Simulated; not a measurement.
Geometry relaxation, with input and output: Si (part 2 of 2)

Continued. System: Si (slab, 16 atoms in the cell). Method: DFT PBE+D3(BJ), scalar-relativistic, plane waves, PAW, no spin polarisation; cutoff 420 eV, 4×6×1 k-mesh, Gaussian smearing of 0.05 eV. The structure derives from an entry of the Crystallography Open Database. The input holds or restrains some coordinates. It belongs to a series of runs on one base structure; here: clean slab, lower half held.

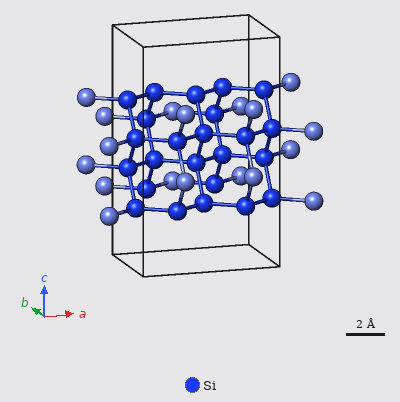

*The geometry at step 3 of the log (ball-and-stick view of the cell of the calculation, with the vacuum cut short, seen slightly off an axis; neighbours outside the cell are drawn fainter).*

## Output, continued
```
--- Forces (eV/Å), atoms counted from 1 ---
  atom   1  Si    -0.00000000     0.34579511     0.16560975
  atom   2  Si    -0.00000000     0.34579511     0.16560975
  atom   3  Si     0.00000000    -0.34579511     0.16560975
  atom   4  Si     0.00000000    -0.34579511     0.16560975
  atom   5  Si     0.00000000     0.06450367    -0.15968753
  atom   6  Si     0.00000000     0.06450367    -0.15968753
  atom   7  Si     0.00000000    -0.06450367    -0.15968753
  atom   8  Si     0.00000000    -0.06450367    -0.15968753
  atom   9  Si     0.00000000     0.00445572    -0.00590071
  atom  10  Si     0.00000000     0.00445572    -0.00590071
  atom  11  Si    -0.00000000    -0.00445572    -0.00590071
  atom  12  Si    -0.00000000    -0.00445572    -0.00590071
  atom  13  Si     0.00000000    -0.01185749    -0.00002761
  atom  14  Si     0.00000000    -0.01185749    -0.00002761
  atom  15  Si    -0.00000000     0.01185749    -0.00002761
  atom  16  Si    -0.00000000     0.01185749    -0.00002761
  max |Σ_I F_I| component: 2.44e-5 eV/Å
--- Band table (eV; the first three rows and the last of 12) ---
  k-point 0: bands = ["-12.7442", "-11.5252", "-10.6724", "-10.6724", "-9.9910", "-9.3985", "-9.3985", "-9.1314", "-8.4740", "-7.7427", "-7.7427", "-6.9634", "-6.7986", "-6.7986", "-4.7723", "-4.6809", "-4.6106", "-4.6106", "-4.5086", "-3.9631", "-3.9631", "-3.7470", "-3.4088", "-3.4088", "-3.2282", "-2.8537", "-1.9764", "-1.8803", "-1.7212", "-1.7212", "-1.3182", "-1.1175", "-0.8626", "-0.8626", "-0.6085", "-0.1121", "0.6724", "0.6724", "0.6888", "0.9054", "0.9525", "0.9525", "1.5092", "1.8413", "1.9283", "1.9611", "2.8004", "2.8643"]
  k-point 1: bands = ["-12.6262", "-11.4328", "-10.6103", "-10.6103", "-10.1121", "-9.9181", "-9.3459", "-9.3459", "-7.7792", "-7.7792", "-7.6187", "-7.1485", "-7.1485", "-7.1400", "-5.3526", "-4.3111", "-4.3075", "-4.3075", "-4.1563", "-4.1563", "-3.9421", "-3.6457", "-3.4129", "-3.4126", "-3.4126", "-2.7884", "-1.9580", "-1.5909", "-1.5871", "-1.5159", "-1.5159", "-1.4713", "-0.9193", "-0.9193", "-0.4400", "-0.0514", "0.2446", "0.6849", "0.6849", "1.0077", "1.5394", "1.5394", "1.6281", "1.8500", "1.8859", "2.2691", "2.5931", "2.5931"]
  k-point 2: bands = ["-12.2751", "-11.1770", "-10.9104", "-10.4675", "-10.4675", "-10.3406", "-9.2256", "-9.2256", "-7.9017", "-7.9017", "-7.6686", "-7.6686", "-7.2497", "-6.8125", "-5.7787", "-4.4331", "-4.4331", "-4.1741", "-4.0963", "-4.0963", "-3.3793", "-3.3484", "-3.2606", "-3.1672", "-3.1672", "-2.6125", "-2.3127", "-1.9938", "-1.5509", "-1.5509", "-1.4788", "-1.0697", "-0.8511", "-0.7308", "-0.7308", "-0.5538", "0.5243", "1.1510", "1.2669", "1.4081", "1.4081", "1.7564", "1.9358", "1.9358", "2.3396", "2.9055", "2.9164", "2.9164"]
  k-point 11: bands = ["-11.2180", "-11.2180", "-11.2054", "-11.2054", "-10.3048", "-10.3048", "-10.1520", "-10.1520", "-6.9875", "-6.9875", "-6.9554", "-6.9554", "-6.2615", "-6.2615", "-6.1740", "-6.1740", "-4.5935", "-4.5935", "-4.5433", "-4.5433", "-3.7721", "-3.7721", "-3.7567", "-3.7567", "-2.7599", "-2.7599", "-2.6674", "-2.6674", "-1.0479", "-1.0479", "-0.9699", "-0.9699", "-0.9177", "-0.9177", "-0.8637", "-0.8637", "1.9414", "1.9414", "1.9888", "1.9888", "2.2869", "2.2869", "2.3149", "2.3149", "3.1877", "3.1877", "3.1887", "3.1887"]
--- Relaxed structure (4 steps of the walk, 4 accepted, 0 SCFs on fresh bases) ---
  F+E_penalty+E_count = -10168.15798362 eV   max|allowed force component| = 1.186e-2 eV/Å
  atoms:
    - { symbol: Si, position: [0.24999999999999997, 0.0, 0.3736199557] }
    - { symbol: Si, position: [0.7499999999999999, 0.0, 0.3736199557] }
    - { symbol: Si, position: [0.49999999999999994, 0.25, 0.3736199557] }
    - { symbol: Si, position: [0.0, 0.25, 0.3736199557] }
    - { symbol: Si, position: [0.49999999999999994, 0.5, 0.45787331859999997] }
    - { symbol: Si, position: [0.0, 0.5, 0.45787331859999997] }
    - { symbol: Si, position: [0.7499999999999999, 0.75, 0.45787331859999997] }
    - { symbol: Si, position: [0.24999999999999997, 0.75, 0.45787331859999997] }
    - { symbol: Si, position: [0.7499999999999999, 0.003955657186642022, 0.5425036566820207] }
    - { symbol: Si, position: [0.24999999999999997, 0.003955657186642022, 0.5425036566820207] }
    - { symbol: Si, position: [1.5526868794620157e-19, 0.24604434281335796, 0.5425036566820207] }
    - { symbol: Si, position: [0.49999999999999994, 0.24604434281335796, 0.5425036566820207] }
    - { symbol: Si, position: [-3.4916424330915453e-19, 0.5088953804313904, 0.6220317621573057] }
    - { symbol: Si, position: [0.49999999999999994, 0.5088953804313904, 0.6220317621573057] }
    - { symbol: Si, position: [0.24999999999999997, 0.7411046195686098, 0.6220317621573057] }
    - { symbol: Si, position: [0.7499999999999999, 0.7411046195686098, 0.6220317621573057] }
```

## Trajectory as extended XYZ (Å, eV, eV/Å), 4 frames, from step=1 to step=4
```
16
Lattice="7.6672 0.0000 0.0000 0.0000 5.4215 0.0000 0.0000 0.0000 22.7504" Properties=species:S:1:pos:R:3:forces:R:3 step=1 energy=-10168.07729
Si    1.9168    0.0000    8.5000    0.0000   0.3605   0.1747
Si    5.7504    0.0000    8.5000    0.0000   0.3605   0.1747
Si    3.8336    1.3554    8.5000    0.0000  -0.3605   0.1747
Si    0.0000    1.3554    8.5000    0.0000  -0.3605   0.1747
Si    3.8336    2.7108   10.4168    0.0000   0.1316  -0.2602
Si    0.0000    2.7108   10.4168    0.0000   0.1316  -0.2602
Si    5.7504    4.0661   10.4168    0.0000  -0.1316  -0.2602
Si    1.9168    4.0661   10.4168    0.0000  -0.1316  -0.2602
Si    5.7504    0.0000   12.3336    0.0000   0.1316   0.2602
Si    1.9168    0.0000   12.3336    0.0000   0.1316   0.2602
Si    0.0000    1.3554   12.3336    0.0000  -0.1316   0.2602
Si    3.8336    1.3554   12.3336    0.0000  -0.1316   0.2602
Si    0.0000    2.7108   14.2504    0.0000   0.3605  -0.1747
Si    3.8336    2.7108   14.2504    0.0000   0.3605  -0.1747
Si    1.9168    4.0661   14.2504    0.0000  -0.3605  -0.1747
Si    5.7504    4.0661   14.2504    0.0000  -0.3605  -0.1747
16
Lattice="7.6672 0.0000 0.0000 0.0000 5.4215 0.0000 0.0000 0.0000 22.7504" Properties=species:S:1:pos:R:3:forces:R:3 step=2 energy=-10168.13131
Si    1.9168    0.0000    8.5000    0.0000   0.3496   0.1641
Si    5.7504    0.0000    8.5000    0.0000   0.3496   0.1641
Si    3.8336    1.3554    8.5000    0.0000  -0.3496   0.1641
Si    0.0000    1.3554    8.5000    0.0000  -0.3496   0.1641
Si    3.8336    2.7108   10.4168    0.0000   0.0931  -0.1985
Si    0.0000    2.7108   10.4168    0.0000   0.0931  -0.1985
Si    5.7504    4.0661   10.4168    0.0000  -0.0931  -0.1985
Si    1.9168    4.0661   10.4168    0.0000  -0.0931  -0.1985
Si    5.7504    0.0072   12.3405    0.0000   0.0751   0.1658
Si    1.9168    0.0072   12.3405    0.0000   0.0751   0.1658
Si    0.0000    1.3482   12.3405    0.0000  -0.0751   0.1658
Si    3.8336    1.3482   12.3405    0.0000  -0.0751   0.1658
Si    0.0000    2.7345   14.2163    0.0000   0.1474  -0.1313
Si    3.8336    2.7345   14.2163    0.0000   0.1474  -0.1313
Si    1.9168    4.0424   14.2163    0.0000  -0.1474  -0.1313
Si    5.7504    4.0424   14.2163    0.0000  -0.1474  -0.1313
16
Lattice="7.6672 0.0000 0.0000 0.0000 5.4215 0.0000 0.0000 0.0000 22.7504" Properties=species:S:1:pos:R:3:forces:R:3 step=3 energy=-10168.15685
Si    1.9168    0.0000    8.5000    0.0000   0.3435   0.1680
Si    5.7504    0.0000    8.5000    0.0000   0.3435   0.1680
Si    3.8336    1.3554    8.5000    0.0000  -0.3435   0.1680
Si    0.0000    1.3554    8.5000    0.0000  -0.3435   0.1680
Si    3.8336    2.7108   10.4168    0.0000   0.0701  -0.1717
Si    0.0000    2.7108   10.4168    0.0000   0.0701  -0.1717
Si    5.7504    4.0661   10.4168    0.0000  -0.0701  -0.1717
Si    1.9168    4.0661   10.4168    0.0000  -0.0701  -0.1717
Si    5.7504    0.0243   12.3389    0.0000   0.0164  -0.0452
Si    1.9168    0.0243   12.3389    0.0000   0.0164  -0.0452
Si    0.0000    1.3311   12.3389    0.0000  -0.0164  -0.0452
Si    3.8336    1.3311   12.3389    0.0000  -0.0164  -0.0452
Si    0.0000    2.7587   14.1354    0.0000   0.0458   0.0488
Si    3.8336    2.7587   14.1354    0.0000   0.0458   0.0488
Si    1.9168    4.0182   14.1354    0.0000  -0.0458   0.0488
Si    5.7504    4.0182   14.1354    0.0000  -0.0458   0.0488
16
Lattice="7.6672 0.0000 0.0000 0.0000 5.4215 0.0000 0.0000 0.0000 22.7504" Properties=species:S:1:pos:R:3:forces:R:3 step=4 energy=-10168.15798
Si    1.9168    0.0000    8.5000    0.0000   0.3458   0.1656
Si    5.7504    0.0000    8.5000    0.0000   0.3458   0.1656
Si    3.8336    1.3554    8.5000    0.0000  -0.3458   0.1656
Si    0.0000    1.3554    8.5000    0.0000  -0.3458   0.1656
Si    3.8336    2.7108   10.4168    0.0000   0.0645  -0.1597
Si    0.0000    2.7108   10.4168    0.0000   0.0645  -0.1597
Si    5.7504    4.0661   10.4168    0.0000  -0.0645  -0.1597
Si    1.9168    4.0661   10.4168    0.0000  -0.0645  -0.1597
Si    5.7504    0.0214   12.3422    0.0000   0.0045  -0.0059
Si    1.9168    0.0214   12.3422    0.0000   0.0045  -0.0059
Si    0.0000    1.3339   12.3422    0.0000  -0.0045  -0.0059
Si    3.8336    1.3339   12.3422    0.0000  -0.0045  -0.0059
Si    0.0000    2.7590   14.1515    0.0000  -0.0119   0.0000
Si    3.8336    2.7590   14.1515    0.0000  -0.0119   0.0000
Si    1.9168    4.0179   14.1515    0.0000   0.0119   0.0000
Si    5.7504    4.0179   14.1515    0.0000   0.0119   0.0000
```

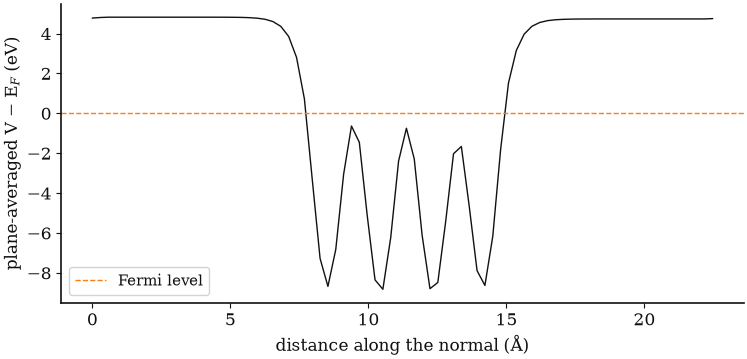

*Plane average of the electrostatic potential energy of an electron across the cell, from the Fermi level.*

The vacuum level lies 4.73 eV above the Fermi level on the upper side and 4.82 eV on the lower.

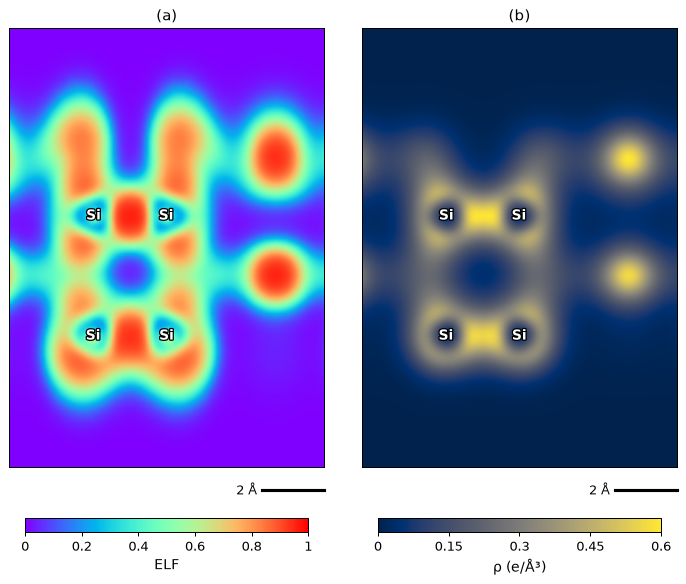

*(a) ELF; (b) valence electron density on the (110) plane of the calculation cell, a cut from vacuum to vacuum.*

The section cuts through Si sites. Si–Si (2.32 Å): the density is about 0.59 e/Å³ at the midpoint, a local maximum along the line; the ELF peaks at about 0.95 between the atoms, as expected for localised, shared-pair bonding. The density dies away to nearly zero in the vacuum. The plotted fields are those of the smooth pseudo-waves, so they aren't physical inside the PAW spheres.

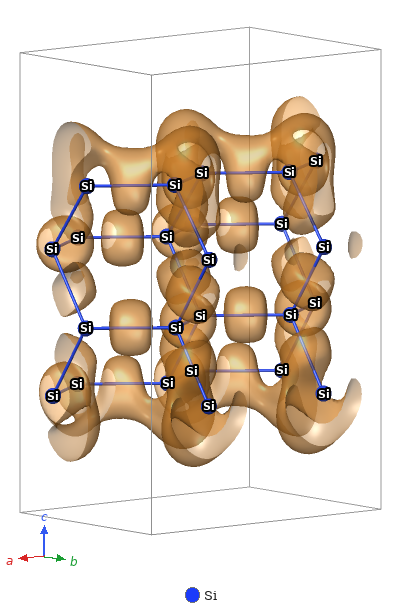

*Isosurface of the electron localisation function at 0.75 (orange), seen at an oblique angle. Core shells and regions of very low density are left out. Sticks mark near contacts.*

Counts are for one cell; the picture repeats the cell along the surface.  Values along some short contacts: Si–Si (2.29 Å): the ELF peaks at about 0.95 between the atoms (a covalent bond).

This output came from the following input.

## The input
```yaml
crystal:
  lattice:
    - [7.6671877214, 0.0, 0.0]
    - [0.0, 5.4215204304, 0.0]
    - [0.0, 0.0, 22.750390791]
  atoms:
    - { symbol: Si, position: [0.25, 0.0, 0.3736199557] }
    - { symbol: Si, position: [0.75, 0.0, 0.3736199557] }
    - { symbol: Si, position: [0.5, 0.25, 0.3736199557] }
    - { symbol: Si, position: [0.0, 0.25, 0.3736199557] }
    - { symbol: Si, position: [0.5, 0.5, 0.4578733186] }
    - { symbol: Si, position: [0.0, 0.5, 0.4578733186] }
    - { symbol: Si, position: [0.75, 0.75, 0.4578733186] }
    - { symbol: Si, position: [0.25, 0.75, 0.4578733186] }
    - { symbol: Si, position: [0.75, 0.0, 0.5421266814] }
    - { symbol: Si, position: [0.25, 0.0, 0.5421266814] }
    - { symbol: Si, position: [0.0, 0.25, 0.5421266814] }
    - { symbol: Si, position: [0.5, 0.25, 0.5421266814] }
    - { symbol: Si, position: [0.0, 0.5, 0.6263800443] }
    - { symbol: Si, position: [0.5, 0.5, 0.6263800443] }
    - { symbol: Si, position: [0.25, 0.75, 0.6263800443] }
    - { symbol: Si, position: [0.75, 0.75, 0.6263800443] }
basis:
  ecutwfc: 420
kpoints:
  mp_grid: { grid: [4, 6, 1] }
hamiltonian:
  xc: pbe
  dispersion: d3bj
scf:
  occupations: { method: gaussian, width: 0.05 }
output:
  forces: true
  eigenvalues: true
  write_density: true
  write_potential: true
  elf: true
  volumetric_format: npy
relax:
  adjacent_minimum: "off"
  f_tol: 0.03
  max_steps: 70
  constraints: [{ sites: [0, 1, 2, 3, 4, 5, 6, 7] }]
efield:
  axis: 3
  dipole_correction: true
  ramp_width: 0.04
```

Run as:
```bash
dft run input.yaml --threads 4 --pin off --max-ram 12288MiB --backend cpu --events-out ev --progress --plain --runs-dir out
```

## Summary

```csv
quantity,value
outcome,converged under the restraints of the input
electrons treated,64
free energy,−10168.1580 eV
"work function, top face",4.73 eV
"work function, bottom face",4.82 eV
Fermi energy,−1.061 eV
gap on the k-point mesh,none (metallic)
final volume,945.68 Å³
work function (upper face),4.73 eV
"largest force (length of the vector) at the end, held atoms and coordinates included",0.383 eV/Å
hardware,"4 threads of Arm Neoverse N1, 54 GiB of memory available, shared host"
wall time,1.9 min (CPU time 7.4 min)
peak memory,1.5 GiB
```
